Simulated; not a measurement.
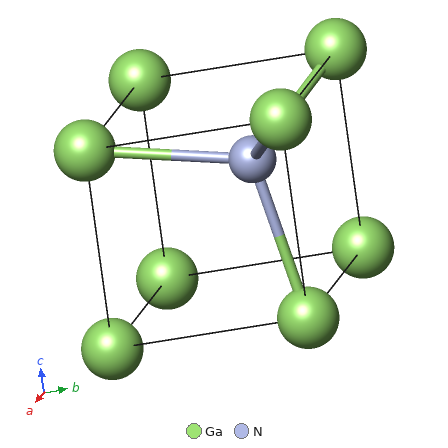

System: a slab cut from GaN (slab content Ga₅N₅), space group F-43m (No. 216). The picture shows the bulk cell.

Starting cell:
```xyz
2
Lattice="0.0000 2.2491 2.2491 2.2491 0.0000 2.2491 2.2491 2.2491 0.0000" Properties=species:S:1:pos:R:3 pbc="T T T"
Ga    0.0000    0.0000    0.0000
N     3.3737    3.3737    3.3737
```

Input of one of the runs behind the figure:
```
crystal:
  lattice:
    - [3.1807290383, 0.0, 0.0]
    - [-1.5903645192, 2.7545921497, 0.0]
    - [0.0, 0.0, 26.0374811347]
  atoms:
    - { symbol: "N", position: [0.0, 0.0, 0.2880462961] }
    - { symbol: Ga, position: [0.3333333333, 0.6666666667, 0.3129820259] }
    - { symbol: "N", position: [0.3333333333, 0.6666666667, 0.3877892156] }
    - { symbol: Ga, position: [0.6666666667, 0.3333333333, 0.4127249454] }
    - { symbol: "N", position: [0.6666666667, 0.3333333333, 0.4875321351] }
    - { symbol: Ga, position: [0.0, 0.0, 0.5124678649] }
    - { symbol: "N", position: [0.0, 0.0, 0.5872750546] }
    - { symbol: Ga, position: [0.3333333333, 0.6666666667, 0.6122107844] }
    - { symbol: "N", position: [0.3333333333, 0.6666666667, 0.6870179741] }
    - { symbol: Ga, position: [0.6666666667, 0.3333333333, 0.7119537039] }
basis:
  ecutwfc: 420
kpoints:
  mp_grid: { grid: [9, 9, 1] }
hamiltonian:
  xc: pbesol
scf:
  occupations: { method: gaussian, width: 0.05 }
output:
  forces: true
  eigenvalues: true
  write_density: true
  write_potential: true
  elf: true
  volumetric_format: npy
relax:
  adjacent_minimum: "off"
  f_tol: 0.02
  max_steps: 60
efield:
  axis: 3
  dipole_correction: true
  ramp_width: 0.04
```

Run as:
```bash
dft run input.yaml --threads 1 --pin off --max-ram 2560MiB --backend cpu --events-out ev --progress --plain --runs-dir out
```

Computed with an electronic-structure code: spacing and rumpling of the atomic planes of a slab cut from the relaxed bulk cell along the Miller plane (conventional indices), bottom to top, after all atoms relax, plane waves with PAW datasets, Γ-centred k mesh. Level: PBEsol, no spin polarisation.

- space group in which the indices count: 216
- Miller index h: 1
- Miller index k: 1
- Miller index l: 1
- top plane: Ga
- bottom plane: N
- planes: 10
- surface cell: (1, 1)
- slab thickness as cut: 11.04 Å
- vacuum: 15 Å
- surface area: 8.762 Å²
- surface a: 3.181 Å
- surface b: 3.181 Å
- surface angle: 120 °
- slab atoms: 10
- wave cutoff: 420 eV
- k mesh: 9×9×1
- occupations: Gaussian
- smearing width: 0.05 eV
- boundary: dipole corrected

What does the calculation give for the spacing change of each pair of planes? The cases: 1–2; 2–3; 3–4; 4–5; 5–6; 6–7; 7–8; 8–9; 9–10.

The least value, −0.297 Å, is that of 1–2, and the largest, 0.145 Å, that of 2–3.

| pair of planes | spacing change (Å) | spacing to next (Å) | content of the two planes |
| --- | --- | --- | --- |
| 1–2 | −0.297 | 0.352 | N and Ga |
| 2–3 | 0.145 | 2.092 | Ga and N |
| 3–4 | −0.099 | 0.551 | N and Ga |
| 4–5 | 0.079 | 2.027 | Ga and N |
| 5–6 | −0.076 | 0.573 | N and Ga |
| 6–7 | 0.074 | 2.022 | Ga and N |
| 7–8 | −0.070 | 0.579 | N and Ga |
| 8–9 | 0.097 | 2.045 | Ga and N |
| 9–10 | −0.053 | 0.596 | N and Ga |

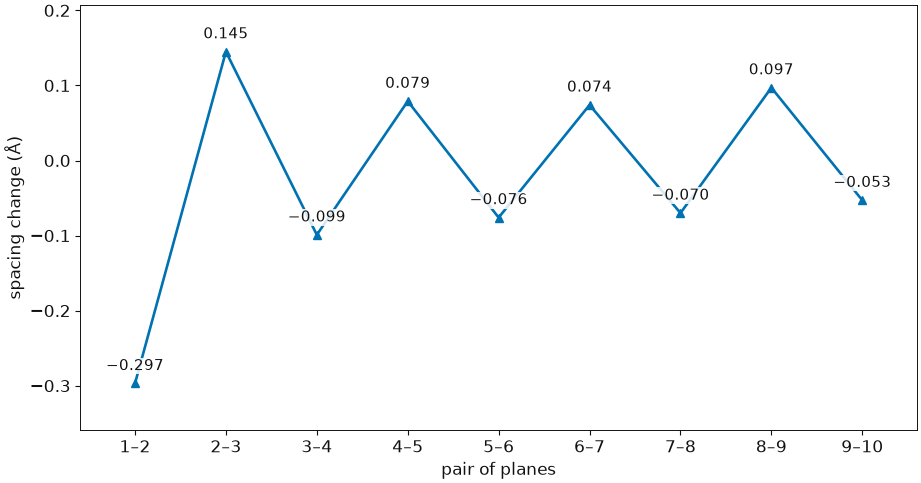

Limits of the calculation: coarse k mesh; no spin polarisation, a magnetic state may lie lower; polar or open-shell cut of an insulator, not reconstructed; xc potential rough in thin density.

Wall time of the runs, where recorded: PBEsol single point (2 runs, 2 to 10 atoms), 1 to 71 s each; PBEsol relaxation (10 atoms), 6.6 min. They ran on one thread of AMD EPYC 9R45 (Zen 5) or Intel Xeon at 2.5 GHz (Skylake/Cascade Lake). Each time covers all that its run computed. The hosts were shared, so the times are rough. The program was a development build.
